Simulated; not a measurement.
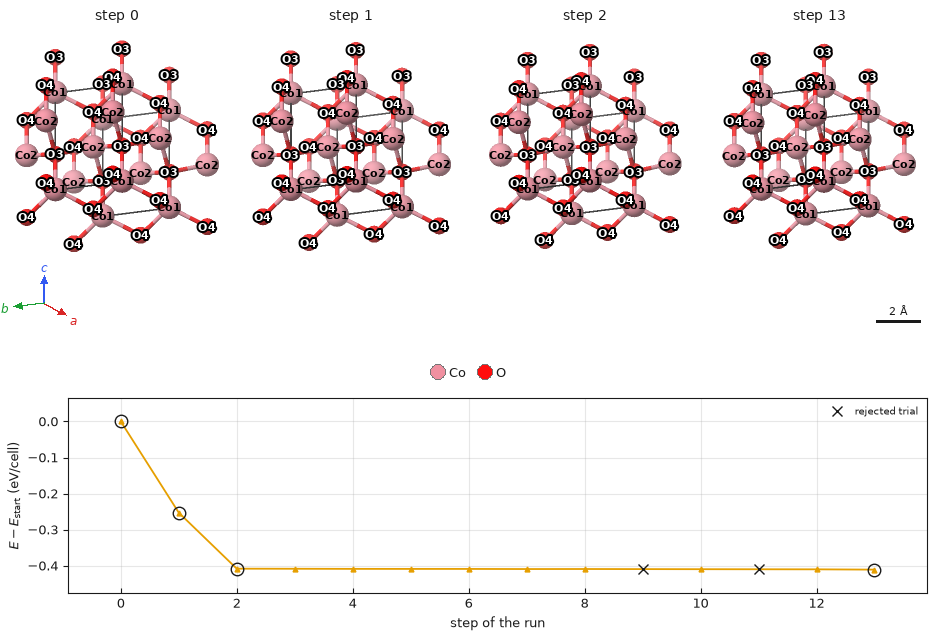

Frames of a relaxation of a crystal of CoO (set up in P6_3mc), marked on the history of the run. A ball-and-stick model of the cell of the calculation, seen from a free direction.

Case: relaxed again under DFT LDA, scalar-relativistic, plane waves, PAW.

Method: DFT LDA, scalar-relativistic, plane waves, PAW. (plane-wave cutoff 420 eV; k-point mesh 12 × 12 × 8; occupations gaussian; smearing width 0.01 eV; collinear spin; cell and atoms relaxed; force threshold 0.005 eV/Å; at most 50 steps)

What happens along the run?

Answer. The run was cut off at its time limit before the relaxation converged, so the last structure is only a point on the way. Over 11 accepted moves (13 points after the start) the energy falls by 0.411 eV per cell of the calculation. The largest force component goes from 0.084 to 0.051 eV/Å. The pressure goes from −17.54 to 0.45 GPa. The line search rejected the trial steps at points 9, 11 of the run, counted from 0. The largest move relative to the cell is that of Co2, 0.010 Å along −c. By element the largest moves are Co 0.010 Å, O 0.010 Å. Cell: a = b 3.167 → 2.979 Å (−6.0 %), c 5.289 → 5.147 Å (−2.7 %). Volume −13.9 %. Some distances before and after: Co1–O4 1.971 → 1.863 Å, Co1–O3 1.908 → 1.866 Å. The space group (tolerance 0.01 Å) goes from P6_3mc (No. 186) to P3m1 (No. 156). Cost: 8.8 min on 1 thread of Intel(R) Xeon(R) 6975P-C (Granite Rapids), with other jobs on the host, peak memory 0.6 GiB. From step 0 to 1: volume −5.7 %, energy −0.253 eV per cell of the calculation. From step 1 to 2: volume −9.3 %, energy −0.155 eV per cell of the calculation. From step 2 to 13: Co and O atoms move most (0.02 Å), volume +0.6 %, energy −2.6 meV per cell of the calculation.

```json
{"step": "0", "E − E(0), meV/atom": "0.00", "largest force component, eV/Å": "0.0843", "pressure, GPa": "-17.54", "volume, Å³/atom": "11.487", "note": ""}
{"step": "1", "E − E(0), meV/atom": "-63.24", "largest force component, eV/Å": "0.0557", "pressure, GPa": "-11.12", "volume, Å³/atom": "10.831", "note": ""}
{"step": "2", "E − E(0), meV/atom": "-102.06", "largest force component, eV/Å": "0.1020", "pressure, GPa": "1.51", "volume, Å³/atom": "9.825", "note": ""}
{"step": "3", "E − E(0), meV/atom": "-102.12", "largest force component, eV/Å": "0.0209", "pressure, GPa": "-0.17", "volume, Å³/atom": "9.912", "note": ""}
{"step": "4", "E − E(0), meV/atom": "-102.20", "largest force component, eV/Å": "0.0123", "pressure, GPa": "-0.04", "volume, Å³/atom": "9.902", "note": ""}
{"step": "5", "E − E(0), meV/atom": "-102.23", "largest force component, eV/Å": "0.0131", "pressure, GPa": "0.01", "volume, Å³/atom": "9.900", "note": ""}
{"step": "6", "E − E(0), meV/atom": "-102.24", "largest force component, eV/Å": "0.0145", "pressure, GPa": "0.02", "volume, Å³/atom": "9.900", "note": ""}
{"step": "7", "E − E(0), meV/atom": "-102.32", "largest force component, eV/Å": "0.0064", "pressure, GPa": "0.15", "volume, Å³/atom": "9.899", "note": ""}
{"step": "8", "E − E(0), meV/atom": "-102.30", "largest force component, eV/Å": "0.0139", "pressure, GPa": "-0.20", "volume, Å³/atom": "9.919", "note": ""}
{"step": "9", "E − E(0), meV/atom": "-102.27", "largest force component, eV/Å": "0.0342", "pressure, GPa": "-0.14", "volume, Å³/atom": "9.918", "note": "rejected"}
{"step": "10", "E − E(0), meV/atom": "-102.42", "largest force component, eV/Å": "0.0815", "pressure, GPa": "0.14", "volume, Å³/atom": "9.909", "note": ""}
{"step": "11", "E − E(0), meV/atom": "-102.54", "largest force component, eV/Å": "0.0435", "pressure, GPa": "0.44", "volume, Å³/atom": "9.885", "note": "rejected"}
{"step": "12", "E − E(0), meV/atom": "-102.52", "largest force component, eV/Å": "0.0843", "pressure, GPa": "0.28", "volume, Å³/atom": "9.901", "note": ""}
{"step": "13", "E − E(0), meV/atom": "-102.72", "largest force component, eV/Å": "0.0509", "pressure, GPa": "0.45", "volume, Å³/atom": "9.887", "note": ""}
```
